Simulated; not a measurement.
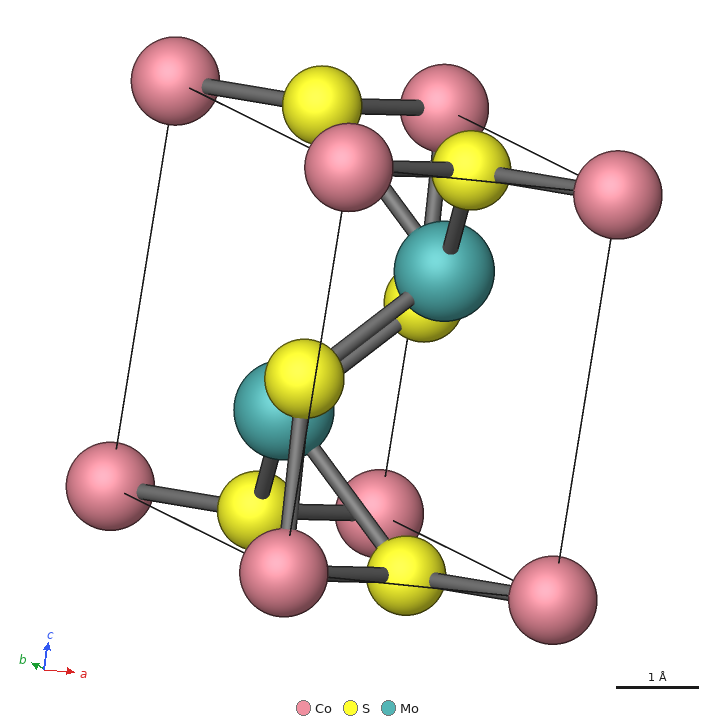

The crystal in a ball-and-stick representation, seen slightly off an axis. The simulation cell is drawn as a box.

```yaml
crystal:
  lattice:
    - [0.00000, 3.32041, 0.00000]
    - [3.74362, -1.66020, 5.23050]
    - [2.88858, 0.00000, -5.23050]
  atoms:
    - { symbol: Co, position: [0.00000, 0.00000, 0.00000] }
    - { symbol: S, position: [0.36220, 0.72440, 0.02280] }
    - { symbol: S, position: [0.63780, 0.27560, 0.97720] }
    - { symbol: S, position: [0.10450, 0.20900, 0.44110] }
    - { symbol: S, position: [0.89550, 0.79100, 0.55890] }
    - { symbol: Mo, position: [0.25690, 0.51380, 0.30950] }
    - { symbol: Mo, position: [0.74310, 0.48620, 0.69050] }
```

Calculation details: unnamed code, DFT, PAW plane waves, r2SCAN; wavefunction cutoff 500 eV, Brillouin-zone sampling on a 7×7×4 mesh, Fermi-Dirac smearing of 0.1 eV, no spin polarisation (a spin-restricted run, not always the ground state).

List the Bader charges.

Co +0.74 e; Mo +1.26 e; S -0.86 to -0.77 e.

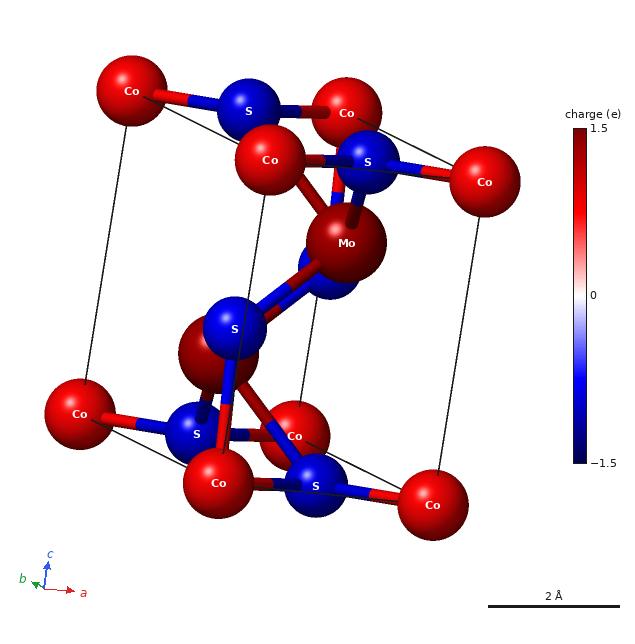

The atoms coloured by those charges.

The model is a structure as deposited in the Crystallography Open Database, scaled to 104.0 % of the listed volume; its atoms and cell weren't optimised. A calculation with the program used it as input.

At this level of theory the cell isn't at rest (stretched, at -9 GPa and force components up to 0.9 eV/Å), so its distances can differ from those at equilibrium, the more so the softer the solid.

The run behind this (7 atoms in its input) needed 70 s (wall time) on one thread of Intel Xeon 6975P-C (Granite Rapids), with a peak memory of 0.82 GiB. Launch command: `dft run input.yaml --threads 1 --pin off --max-ram 2560MiB --backend cpu --events-out ev --progress --plain --runs-dir out`. The host was shared with other jobs. The program was a development build.
